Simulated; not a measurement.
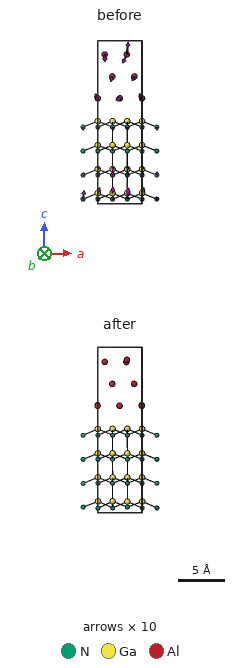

The structure of an interface cell of composition AlGaN before (top) and after (bottom) a relaxation, at one scale. The purple arrows give the displacements (the part carried along by the change of the cell is left out), 10 times their true length.

A ball-and-stick model of the cell of the calculation, seen along the b axis.

Case: film shifted by (0, 0) in the plane.

Level of theory: DFT PBE, scalar-relativistic, plane waves, PAW.

Input
```yaml
crystal:
  lattice:
    - [5.5744824025, 0.0, 0.0]
    - [-2.7872412012, 4.8276433735, 0.0]
    - [0.0, 0.0, 17.7655683657]
  atoms:
    - { symbol: "N", position: [0.3333333333, 0.3333333333, 0.0281443289] }
    - { symbol: "N", position: [0.6666666667, 0.0, 0.0281443289] }
    - { symbol: "N", position: [0.0, 0.6666666667, 0.0281443289] }
    - { symbol: Ga, position: [0.0, 0.3333333333, 0.0645222029] }
    - { symbol: Ga, position: [0.3333333333, 0.0, 0.0645222029] }
    - { symbol: Ga, position: [0.6666666667, 0.6666666667, 0.0645222029] }
    - { symbol: "N", position: [0.0, 0.3333333333, 0.1757059014] }
    - { symbol: "N", position: [0.3333333333, 0.0, 0.1757059014] }
    - { symbol: "N", position: [0.6666666667, 0.6666666667, 0.1757059014] }
    - { symbol: Ga, position: [0.3333333333, 0.3333333333, 0.2120837754] }
    - { symbol: Ga, position: [0.6666666667, 0.0, 0.2120837754] }
    - { symbol: Ga, position: [0.0, 0.6666666667, 0.2120837754] }
    - { symbol: "N", position: [0.3333333333, 0.3333333333, 0.3232674738] }
    - { symbol: "N", position: [0.6666666667, 0.0, 0.3232674738] }
    - { symbol: "N", position: [0.0, 0.6666666667, 0.3232674738] }
    - { symbol: Ga, position: [0.0, 0.3333333333, 0.3596453478] }
    - { symbol: Ga, position: [0.3333333333, 0.0, 0.3596453478] }
    - { symbol: Ga, position: [0.6666666667, 0.6666666667, 0.3596453478] }
    - { symbol: "N", position: [0.0, 0.3333333333, 0.4708290463] }
    - { symbol: "N", position: [0.3333333333, 0.0, 0.4708290463] }
    - { symbol: "N", position: [0.6666666667, 0.6666666667, 0.4708290463] }
    - { symbol: Ga, position: [0.3333333333, 0.3333333333, 0.5072069203] }
    - { symbol: Ga, position: [0.6666666667, 0.0, 0.5072069203] }
    - { symbol: Ga, position: [0.0, 0.6666666667, 0.5072069203] }
    - { symbol: Al, position: [0.0, 0.6666666667, 0.6473656784] }
    - { symbol: Al, position: [0.5, 0.6666666667, 0.6473656784] }
    - { symbol: Al, position: [0.0, 0.1666666667, 0.6473656784] }
    - { symbol: Al, position: [0.5, 0.1666666667, 0.6473656784] }
    - { symbol: Al, position: [-0.1720604021, 0.8387270688, 0.7820292324] }
    - { symbol: Al, position: [0.3279395979, 0.8387270688, 0.7820292324] }
    - { symbol: Al, position: [-0.1720604021, 0.3387270688, 0.7820292324] }
    - { symbol: Al, position: [0.3279395979, 0.3387270688, 0.7820292324] }
    - { symbol: Al, position: [-0.3441208042, 1.0107874709, 0.9166927863] }
    - { symbol: Al, position: [0.1558791958, 1.0107874709, 0.9166927863] }
    - { symbol: Al, position: [-0.3441208042, 0.5107874709, 0.9166927863] }
    - { symbol: Al, position: [0.1558791958, 0.5107874709, 0.9166927863] }
basis:
  ecutwfc: 420
kpoints:
  mp_grid: { grid: [9, 9, 2] }
hamiltonian:
  xc: pbe
scf:
  occupations: { method: gaussian, width: 0.1 }
output:
  forces: true
  stress: true
  eigenvalues: true
  populations: true
  write_density: true
  write_potential: true
  elf: true
  volumetric_format: npy
relax:
  adjacent_minimum: "off"
  f_tol: 0.02
  max_steps: 70
  cell: { fix: [a, b, gamma, alpha, beta], stress_tol: 0.15 }
```

Launched with:
```bash
dft run input.yaml --threads 4 --pin off --max-ram 10240MiB --backend cpu --events-out ev --progress --plain --runs-dir out
```

> Summarise the run.

The run was cut off at its time limit before it had confirmed the relaxation, so the last structure need not be the relaxed one. Al33 moves most relative to the cell: 0.15 Å along [1 −1 2]. Largest moves by element: Al 0.15 Å, N 0.11 Å, Ga 0.08 Å. The drawn cell changes as follows: a = b unchanged at 5.574 Å, c 17.766 → 18.047 Å (+1.6 %); the volume changes by +1.6 %. Some distances before and after: N3–Al36 2.487 → 2.532 Å, N3–Ga6 1.967 → 1.996 Å, N19–Ga24 1.967 → 1.987 Å, N19–Ga22 1.967 → 1.983 Å. Bond angles that change, for instance: Ga4–N3–Ga5 109.8° → 107.3°, N3–Ga4–N7 109.2° → 111.6°, N1–Ga4–N7 109.2° → 111.3°. After 2 geometry steps the energy has fallen by 0.356 eV per cell of the calculation. Largest force component: 0.82 eV/Å at the start, 0.35 eV/Å at the end. The pressure goes from 1.60 to −0.25 GPa. Cost: 53 min on 4 threads of AMD EPYC (Zen 3), with other jobs on the host, peak memory 4.8 GiB.
